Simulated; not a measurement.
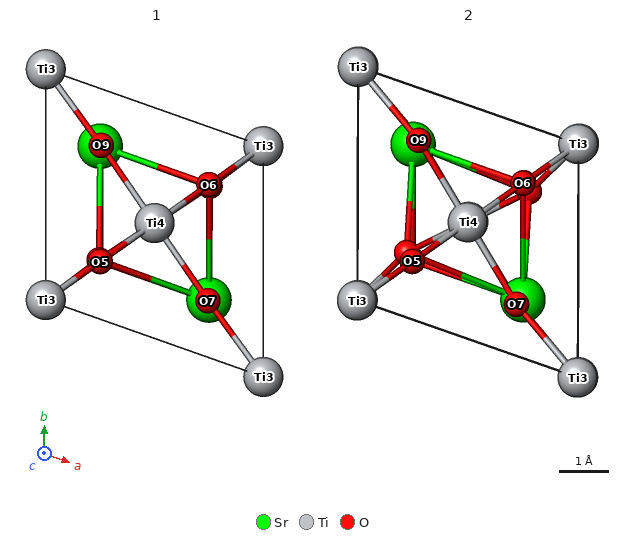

Two geometries of a crystal of SrTiO3 (set up in I4/mcm), drawn at one scale. One is the start of a relaxation, the other its converged end. The picture is a ball-and-stick view of the cell of the calculation, seen along the c axis.

Computed with DFT PBE+U, scalar-relativistic, plane waves, PAW. Set-up: plane-wave cutoff 420 eV; k-point mesh 8 × 8 × 8; occupations gaussian; smearing width 0.02 eV; U Ti 4.0 eV; no spin polarisation; cell and atoms relaxed; force threshold 0.005 eV/Å; at most 80 steps.

> Which of the two is the end point?

Structure 2 is the relaxed one. Over 9 accepted moves (12 points after the start) the energy falls by 11.8 meV per atom. Largest force component: 0.017 eV/Å at the start, 0.00026 eV/Å at the end. The pressure goes from 6.98 to −0.02 GPa. The line search rejected the trial step at point 8 of the run, counted from 0. At 2 points the geometry stayed and the basis and grid were re-selected for the new cell (energy shift of 1.8 meV per atom at most each time). The largest moves relative to the cell, 0.18 Å, are those of O atoms. Sr and Ti stay in place. Cell: a = b = c 5.512 → 5.585 Å (+1.3 %), α 120.0° → 120.2°, β 120.0° → 120.2°, γ 90.0° → 89.6°. Volume +3.6 %. Near-neighbour distances that change, for instance: O–Sr 2.783 → 2.949 Å, O–Sr 2.729 → 2.644 Å, Sr–Ti 3.375 → 3.416 Å, O–Ti 1.949 → 1.982 Å. Bond angles that change, for instance: Ti–O–Ti 177.8° → 167.4°, Sr–O–Sr 91.2° → 97.1°, Sr–O–Sr 178.9° → 173.7°. The space group stays I4/mcm (No. 140). The run took 100 s on 2 threads of Intel(R) Xeon(R) 6975P-C (Granite Rapids), with other jobs on the host, peak memory 0.87 GiB.
